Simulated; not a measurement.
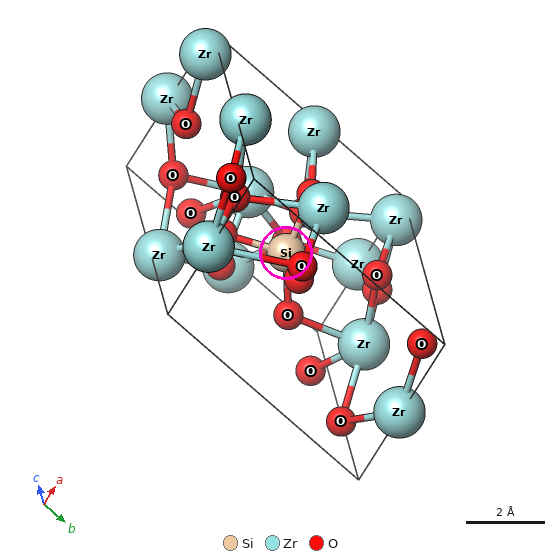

Figure: ball-and-stick view from a general direction. Thin lines show the supercell, with boundary atoms drawn in all their periodic places. The host is ZrO$_{2}$, in a cell of 24 sites, and the cell is neutral. A ring marks the defect's site.

What imperfection does the supercell contain?

Answer. Silicon on a zirconium site (a substitutional impurity). It is bonded to five O at about 1.7 to 1.9 Å. Not all metal-metal contacts are counted.

The atoms were relaxed in the host's cell with DFT PBEsol, scalar-relativistic, plane waves, PAW.

Cost: the PBEsol relaxation behind this (24 atoms in its input) needed 27 s (wall time) on 8 threads of Arm Neoverse V1, with a peak memory of 0.92 GiB. The machine was shared, so the time is rough. The program was a development build.
